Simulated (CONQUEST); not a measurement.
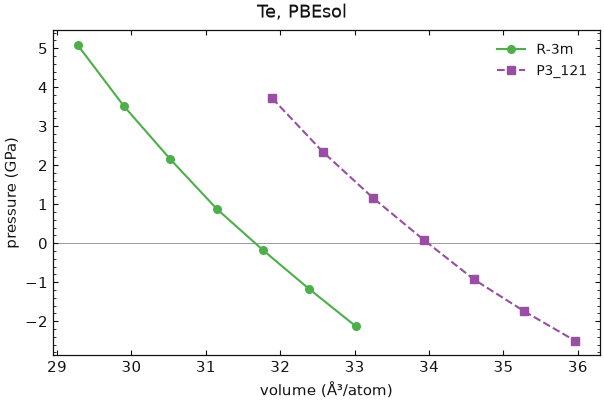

Method: DFT in numerical atomic orbitals with pseudopotentials, no spin polarisation; energies at scaled volumes of the given cell, shape and fractions fixed, counted from the fit's minimum, third-order Birch-Murnaghan fit (CONQUEST 1.3). Level: PBEsol.

| setting | value |
| --- | --- |
| k mesh | 6×5×4 |
| occupations | Fermi–Dirac |
| smearing width | 0.05 eV |
| potentials | PseudoDojo NC PBEsol |

Figure. Pressure against volume, with one curve for each structure, for Te.

The fitted equilibrium volumes, smallest first, are R-3m 31.649, P3_121 33.977 Å³/atom. The fitted bulk moduli, smallest first, are P3_121 50.6, R-3m 54.9 GPa. For R-3m, the pressure falls from 5.08 GPa at volume 29.28 Å³/atom to −2.13 GPa at 33.02 Å³/atom, and changes sign near 31.66 Å³/atom. For P3_121, the pressure falls from 3.72 GPa at volume 31.89 Å³/atom to −2.50 GPa at 35.96 Å³/atom, and changes sign near 33.99 Å³/atom.

Limits of the calculation: the atomic fractions, and in a volume scan the shape, are frozen while scaling, which makes layered, chain and framework solids too stiff.

Of two timed runs behind this (PBEsol equation of state), the shorter took 5.7 min of wall time and the longer 7.4 min, on one thread of Intel Xeon Platinum 8259CL (Skylake/Cascade Lake) or Intel Xeon Platinum 8488C (Sapphire Rapids). The hosts were shared with other jobs, which can slow a run.
